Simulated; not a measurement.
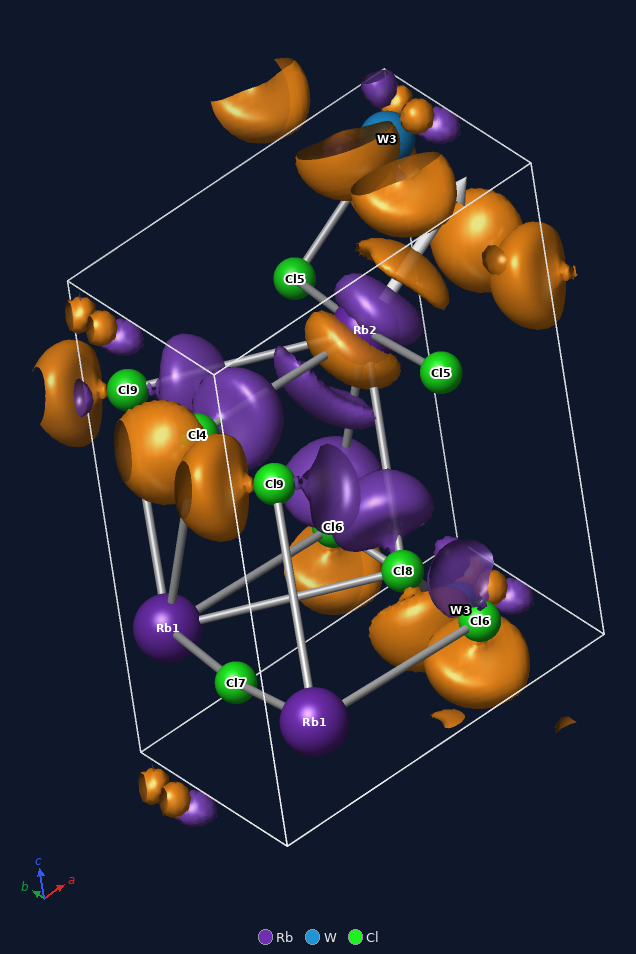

The picture shows: Rb2WCl6. Rb2 was moved by 0.05 Å along [1 −1 1] in the axes of the cell drawn (arrow, not to scale). Change of the density less the rigid motion of the neutral atom's own density: orange surfaces at +0.0003 and purple ones at −0.0003 e/Å³, in the cell of the calculation (origin moved) seen slightly off an axis.

Space group Fm-3m. Not relaxed before the move (largest force component 0.3 eV/Å).

Computed with DFT PBE, scalar-relativistic, plane waves, PAW.

Core electrons are frozen (PAW), so the fields are smoothed inside the atomic spheres.

Question: Describe the electronic response.

Answer: About 0.01 e is rearranged in the cell. Outside the cores the largest gain, 0.0009 e/Å³, lies 0.9 Å from a chlorine nucleus, and the largest loss lies there too, on other sides.

Question: How much does the computed force on the atom change?

Answer: The force on it changes by 0.05 eV/Å along the move, against it: a stiffness of about 1 eV/Å² for this sublattice shift.

Time and hardware: of two timed runs behind this (inputs of 9 atoms), the shorter took 34 s of wall time and the longer 58 s, on 2 threads of Arm Neoverse V1. The hosts were shared with other jobs. The program was a development build.
